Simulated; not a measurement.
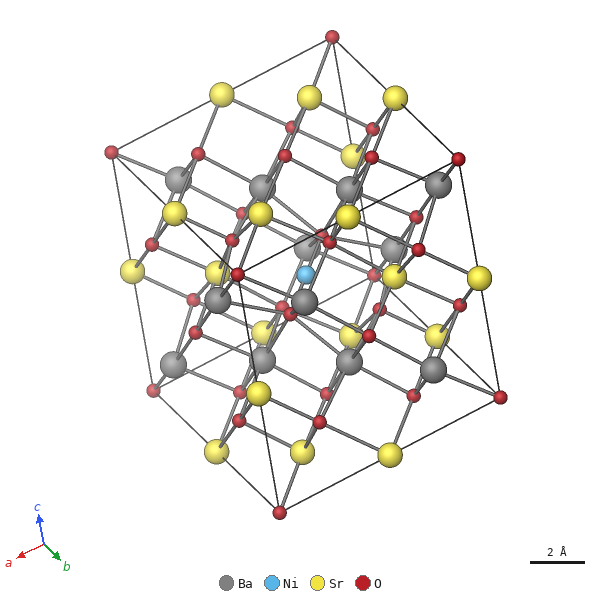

Ball-and-stick representation of a periodic structure, projected from a general direction. Thin lines show the supercell, with boundary atoms drawn in all their periodic places. The host is BaSrO₂, in a cell of 32 sites, and the cell is neutral.

Question: What imperfection does the supercell contain?

Answer: Nickel on a strontium site (a substitutional impurity). It is bonded to two O in a linear arrangement at about 1.8 Å.

Calculation details: unnamed code, DFT PBE, scalar-relativistic, plane waves, PAW; plane waves to 420 eV, k-grid 2×2×2, Gaussian smearing of 0.01 eV, collinear spins.

Question: Does a spin moment come with the defect?

Answer: Yes, 2.0 μB in the cell.

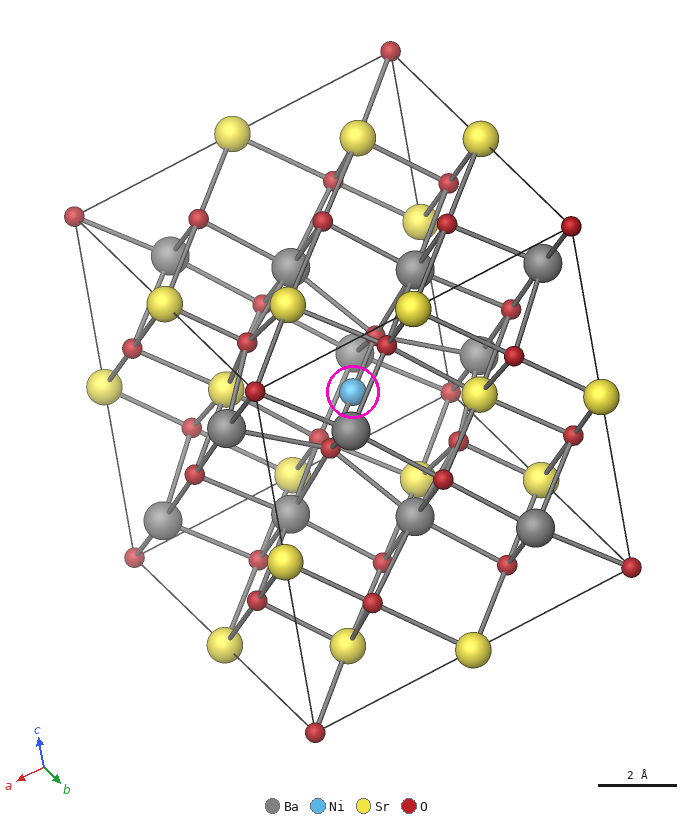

The same cell with a ring at the defect's site.

The atoms were relaxed in the host's cell with DFT PBE, scalar-relativistic, plane waves, PAW.

Time and hardware: the PBE relaxation behind this (32 atoms in its input) took 6.1 min on 4 threads (processor not recorded). Launch command: `dft run input.yaml --threads 4 --pin off --max-ram 6144MiB --backend cpu --events-out ev --progress --plain --runs-dir out`. The program was a development build.
